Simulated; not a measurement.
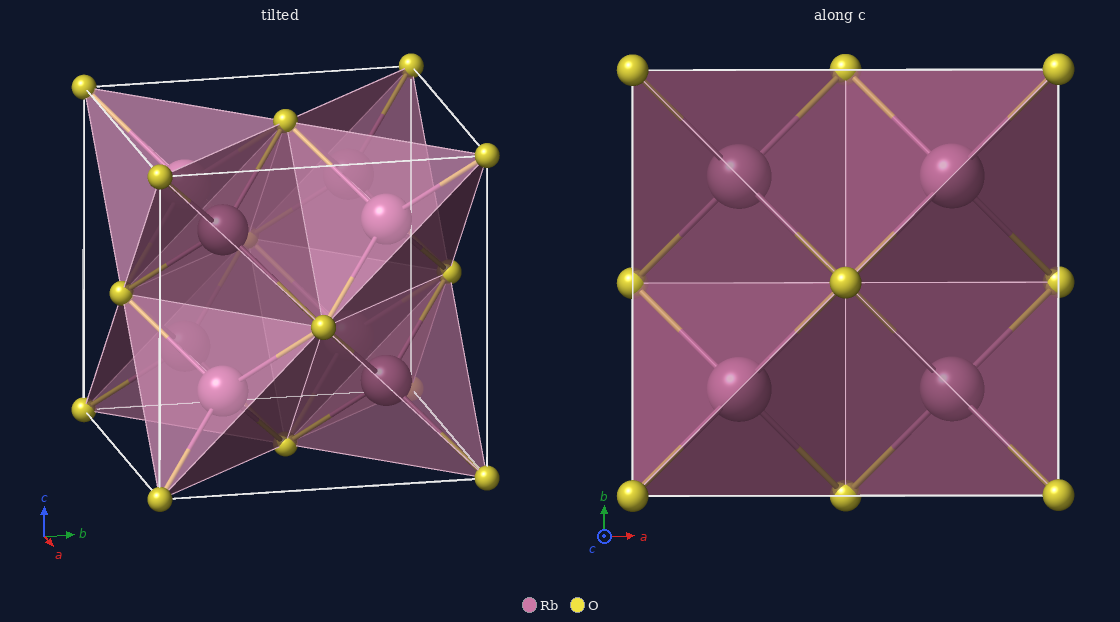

Polyhedral representation of a periodic structure, projected slightly off an axis and along the c axis. The outline marks the drawn cell (a repeat of the simulation cell).

Rb$_{2}$O, a = 6.75 Å, b = 6.75 Å, c = 6.75 Å, α = 89.87°, β = 89.87°, γ = 89.87°.

Method used: unnamed code, DFT, PBE, plane waves, PAW. It ran with a kinetic-energy cutoff of 420 eV, k-points about 0.27 Å⁻¹ apart, Fermi-Dirac smearing of 0.02 eV, no spin polarisation.

> What is the band gap, if any?

A semiconductor at this level, with a gap of 1.49 eV, indirect; the smallest direct gap is 2.15 eV.

> Give the pressure and its sign.

The computed pressure is 1.4 GPa (compressed: it would expand).

Origin of the cell: a structure listed in the Materials Project. Earlier steps of the study may have refined or changed the cell and positions. An electronic-structure calculation with the program was run on it.

The PBE single point behind this (3 atoms in its input) took 3.3 s on 4 threads of AMD EPYC (Zen 3), with a peak memory of 0.37 GiB. The host was shared, so the time is rough. The program was a development build.
